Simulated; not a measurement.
System: Rh.

Input

```
crystal:
  lattice:
    - [0.0, -1.8899965797, -1.8899965797]
    - [0.0, 1.8899965797, -1.8899965797]
    - [3.7799931594, 0.0, 0.0]
  atoms:
    - { symbol: Rh, position: [0.5, 0.5, 0.5198413057] }
    - { symbol: Rh, position: [0.0, 0.0, -0.0198413057] }
basis:
  ecutwfc: 420
kpoints:
  mp_grid: { grid: [22, 22, 16] }
hamiltonian:
  xc: pbesol
scf:
  occupations: { method: gaussian, width: 0.15 }
output:
  forces: true
  stress: true
  eigenvalues: true
  write_density: true
  write_potential: true
  elf: true
  volumetric_format: npy
```

Command:

```sh
dft run input.yaml --threads 2 --pin off --max-ram 5120MiB --backend cpu --events-out ev --progress --plain --runs-dir out
```

Below, planes, directions and counts refer to the conventional cell (a = 2.67 Å, b = 2.67 Å, c = 3.78 Å, α = 90.00°, β = 90.00°, γ = 90.00°).

Space group P4/nmm; not relaxed (largest force 1.7 eV/Å); computed pressure about 4 GPa in this cell; computed without spin polarisation.

The calculation used an electronic-structure code, DFT PBEsol, scalar-relativistic, plane waves, PAW.

**Predict the valence pseudo-density and electron localisation function between the atoms.**

Rh–Rh (2.57 Å): the density is about 0.46 e/Å³ at the midpoint; the ELF is about 0.30 at the midpoint: no localised pair shows between them.
Rh–Rh (2.67 Å): the density is about 0.38 e/Å³ at the midpoint; the ELF is about 0.25 at the midpoint: no shared electron pair shows on this line.
Rh–Rh (2.78 Å): ρ is about 0.32 e/Å³ halfway; the ELF is about 0.25 at the midpoint (no shared electron pair shows on this line).

**Metal or insulator at this level of theory?**

It has no gap at the Fermi level in this calculation.

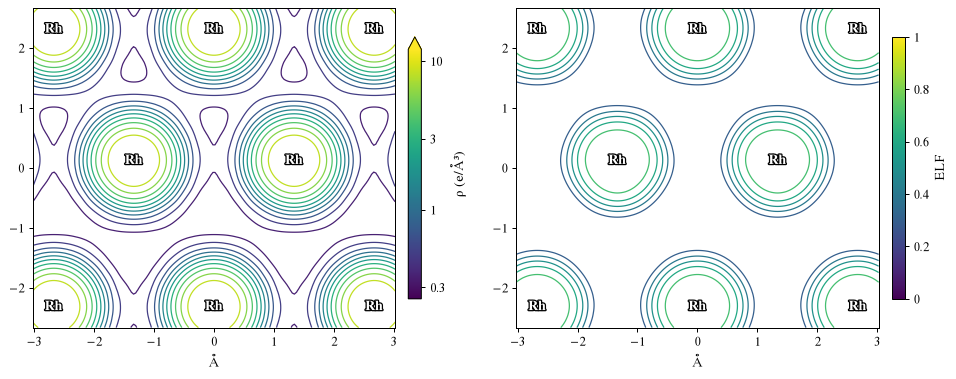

Computed valence pseudo-density and electron localisation function on the (011) plane of the conventional cell, in this order. 

Time and hardware: the PBEsol single point behind this (2 atoms in its input) took 12 s on 2 threads of Arm Neoverse V2, with a peak memory of 0.56 GiB. The host was shared, and the program was a development build.
